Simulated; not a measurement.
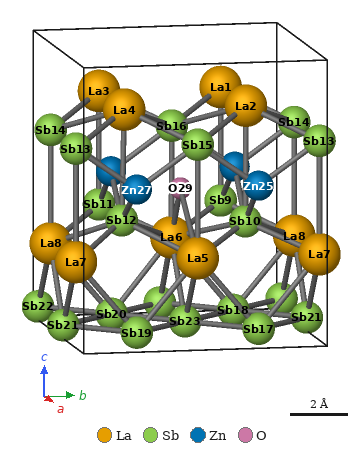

A defect cell of composition La8Zn4Sb16O, before the relaxation. The picture is a ball-and-stick view of the cell of the calculation (origin shifted), seen slightly off an axis.

Atoms near the defect were shaken at random by about 0.05 Å in each direction, so part of the fall in energy undoes that.

Computed with DFT PBE, scalar-relativistic, plane waves, PAW.

Input
```yaml
crystal:
  lattice:
    - [0.0, -8.8735573097, 0.0]
    - [-8.8735573097, 0.0, 0.0]
    - [0.0, 0.0, -10.329322185]
  atoms:
    - { symbol: La, position: [0.5, 0.25, 0.2467454385] }
    - { symbol: La, position: [1.0, 0.25, 0.2467454385] }
    - { symbol: La, position: [0.5, 0.75, 0.2467454385] }
    - { symbol: La, position: [1.0, 0.75, 0.2467454385] }
    - { symbol: La, position: [0.25, 0.0, 0.7532545615] }
    - { symbol: La, position: [0.7408665245, -0.0023562331, 0.7597502974] }
    - { symbol: La, position: [0.25, 0.5, 0.7532545615] }
    - { symbol: La, position: [0.75, 0.5, 0.7532545615] }
    - { symbol: Sb, position: [0.5, 0.25, 0.8500806457] }
    - { symbol: Sb, position: [1.0010093494, 0.2473505372, 0.8429263678] }
    - { symbol: Sb, position: [0.5, 0.75, 0.8500806457] }
    - { symbol: Sb, position: [0.9909121542, 0.742039249, 0.8588126586] }
    - { symbol: Sb, position: [0.25, 0.5, 0.1499193543] }
    - { symbol: Sb, position: [0.75, 0.5, 0.1499193543] }
    - { symbol: Sb, position: [0.25, 1.0, 0.1499193543] }
    - { symbol: Sb, position: [0.7379160307, 0.999632638, 0.149586847] }
    - { symbol: Sb, position: [0.25, 0.25, 0.5] }
    - { symbol: Sb, position: [0.75, 0.25, 0.5] }
    - { symbol: Sb, position: [0.25, 0.75, 0.5] }
    - { symbol: Sb, position: [0.75, 0.75, 0.5] }
    - { symbol: Sb, position: [0.0, 0.5, 0.5] }
    - { symbol: Sb, position: [0.5, 0.5, 0.5] }
    - { symbol: Sb, position: [0.0, 1.0, 0.5] }
    - { symbol: Sb, position: [0.5, 1.0, 0.5] }
    - { symbol: Zn, position: [0.25, 0.25, 1.0] }
    - { symbol: Zn, position: [0.7513084717, 0.2553618926, 1.0009720521] }
    - { symbol: Zn, position: [0.25, 0.75, 1.0] }
    - { symbol: Zn, position: [0.7451817783, 0.7488480996, 0.9979085124] }
    - { symbol: O, position: [0.9201564023, -0.0029313312, 0.9545843298] }
basis:
  ecutwfc: 420
  xc_grid: 2
kpoints:
  mp_grid: { grid: [3, 3, 2], shift: [0.0, 0.0, 0.5] }
hamiltonian:
  xc: pbe
scf:
  occupations: { method: gaussian, width: 0.05 }
output:
  forces: true
  stress: false
  eigenvalues: true
  write_density: true
  write_potential: true
  elf: true
  volumetric_format: npy
relax:
  adjacent_minimum: "off"
  f_tol: 0.03
  max_steps: 40
```

Launched with:
```bash
dft run input.yaml --threads 8 --pin off --max-ram 14336MiB --backend cpu --events-out ev --progress --plain --runs-dir out
```

> Predict the outcome.

The atom that moves furthest is O29 (1.62 Å along [1 −1 −2]). By element the largest moves are O 1.62 Å, Sb 0.50 Å, La 0.23 Å, Zn 0.22 Å. The lattice vectors keep their values. Among the contacts that change: La5–O29 3.591 → 2.262 Å, Sb12–O29 2.548 → 2.101 Å, La4–Sb12 4.009 → 3.647 Å, La2–Sb10 4.171 → 3.831 Å. Bond angles that change, for instance: Zn27–Sb11–Zn28 110.0° → 98.6°, Sb12–Zn27–Sb13 106.6° → 97.4°, Sb12–Zn28–Sb14 106.7° → 97.6°. The energy falls by 2.606 eV per cell of the calculation in 13 accepted moves (14 points after the start). Largest force component: 0.84 eV/Å at the start, 0.022 eV/Å at the end. 1 step only repeated the SCF at the same geometry.

The end point in the same view:

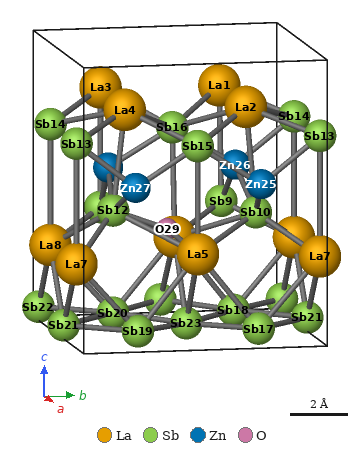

Timing: the PBE relaxation behind this (29 atoms in its input) took 6.6 min of wall time on 8 threads of Intel Xeon 6975P-C (Granite Rapids), with a peak memory of 6.3 GiB. The host was shared, and the program was a development build.
